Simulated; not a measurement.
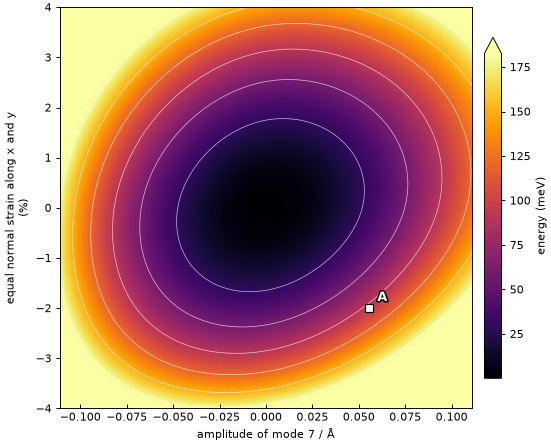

Ga₂AsP (R3m, No. 160; 4 atoms in the cell). 
- The energy is mapped over a normal mode and a strain (zone-centre modes of the 4-atom cell of this scan).
- First axis: amplitude of mode 7 (240 cm⁻¹), largest displacement in the unstrained cell. Second axis: equal normal strain along x and y.
- Nothing is relaxed (the pattern is fixed in fractional coordinates).
- The scan uses a 5 × 5 grid.
- Points are written as (first, second).
- All energies are given in meV per cell relative to the lowest grid point.
- All numbers below come from an electronic-structure code, DFT PBE, scalar-relativistic, plane waves, PAW. Settings: cutoff 420 eV, k-mesh 9×9×9, gaussian smearing 0.05 eV, no spin polarisation.

Drawn: a smooth colour map with a few white contour lines, one colour for all values above the top of the scale, the point A. Between grid points the surface is interpolated.

### Which way does the force act at A, and how strong is it?

A, at (0.056 Å, −2 %), is not a stationary point. The computed force is 1500 meV for each Å towards smaller values of the first coordinate and 55 meV for each 1 % towards larger values of the second coordinate.

PAW datasets: the set soft_1.

Time and hardware: the run behind this (4 atoms in its input) needed 5.3 min of wall time on one thread of Intel Xeon Platinum 8488C (Sapphire Rapids). The command was `dft run input.yaml --threads 1 --pin off --max-ram 2048MiB --backend cpu --events-out ev --progress --plain --runs-dir out`. The host was shared, so the time is rough. The program was a development build.
